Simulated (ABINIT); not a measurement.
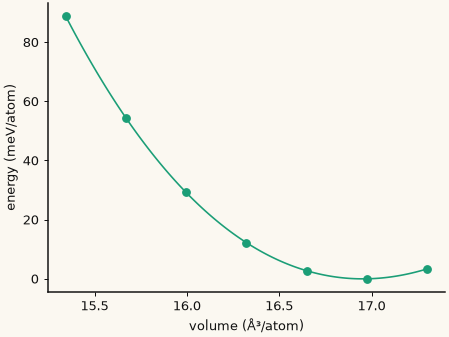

Plotted: energy against volume for InRh, space group Pm-3m (No. 221).

Cell as given: a = 3.196 Å, b = 3.196 Å, c = 3.196 Å, α = 90.00°, β = 90.00°, γ = 90.00°; 2 atoms.

Computed with ABINIT 10.8.3: plane-wave DFT, no spin polarisation; energies at scaled volumes of the given cell, shape and fractions fixed, counted from the fit's minimum, third-order Birch-Murnaghan fit. Level: PBE.

k mesh 8×8×8; occupations Fermi–Dirac; smearing width 0.05 eV; potentials JTH PAW PBE v2.0; wave cutoff 598.7 eV; program settings ecut fine grid 1197.3 eV.

This calculation gives: equilibrium volume 16.95 Å³/atom and bulk modulus 157 GPa.

Now In is replaced by Zr on all its sites, which gives ZrRh in the same structure. The second calculation uses wave cutoff 462.5936 eV. Predict the effect.

The equilibrium volume rises from 16.95 to 17.87 Å³/atom (+5.4 %) and the bulk modulus rises from 157 to 168 GPa (+7.0 %).

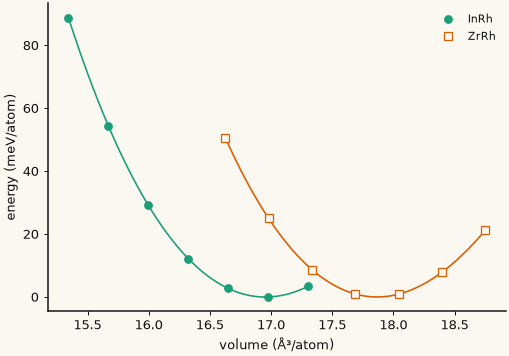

The two results together.

For both, limits of the calculation: pressures at fixed basis lie under the slope of the energies.

V0 and the bulk modulus come from third-order Birch–Murnaghan fits.

Of two timed runs behind this (PBE equation of state; inputs of 2 atoms), the shorter took 1.7 min of wall time and the longer 2.7 min, on one thread of Arm Neoverse V1 or Arm Neoverse V2. Launch command: `abinit run.abi > log 2>&1`. The hosts were shared with other jobs, which can slow a run.
